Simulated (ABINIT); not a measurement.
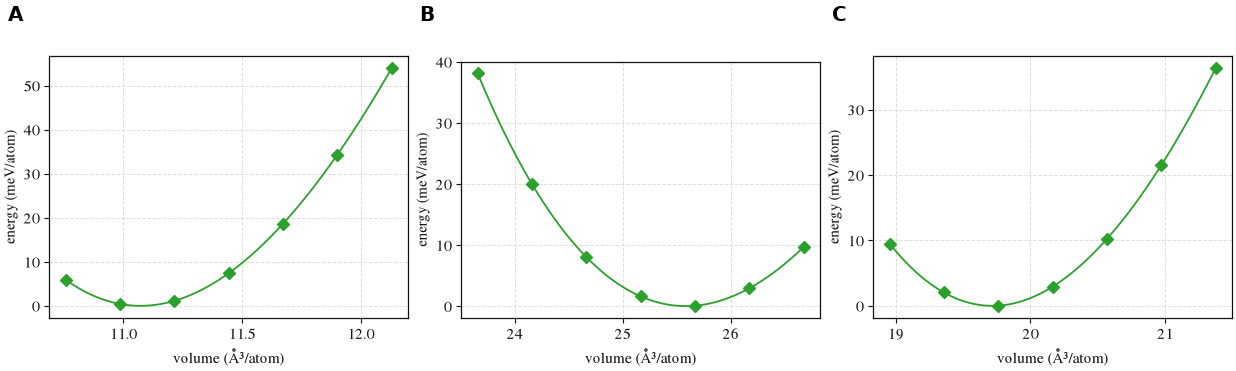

Each panel shows the energy against volume for one of these solids: GaN, F-43m (No. 216); InP, F-43m (No. 216); Si, Fd-3m (No. 227).

Computed with ABINIT 10.8.3: plane-wave DFT, no spin polarisation; energies at scaled volumes of the given cell, shape and fractions fixed, counted from the fit's minimum, third-order Birch-Murnaghan fit. Level: LDA-Teter.

Which panel belongs to which solid?

A is GaN (energy from 0.43 meV/atom to 53.99 meV/atom, V0 11.07 Å³/atom, B0 202 GPa); B is InP (energy from 0.06 meV/atom to 38.13 meV/atom, V0 25.58 Å³/atom, B0 72.2 GPa); C is Si (energy from 0.03 meV/atom to 36.34 meV/atom, V0 19.72 Å³/atom, B0 96.5 GPa).

For GaN, limits of the calculation: pressures at fixed basis lie under the slope of the energies; the cutoff is too low for a sound stress, which is left out.

For InP, limits of the calculation: pressures at fixed basis lie under the slope of the energies.

For Si, limits of the calculation: pressures at fixed basis lie under the slope of the energies.

Timing: 3 timed runs behind this (LDA-Teter equation of state; inputs of 2 atoms) needed 22 s to 1.7 min of wall time each, on one thread of Arm Neoverse V1 or Arm Neoverse V2. Launch command: `abinit run.abi > log 2>&1`. The hosts were shared with other jobs, which can slow a run.
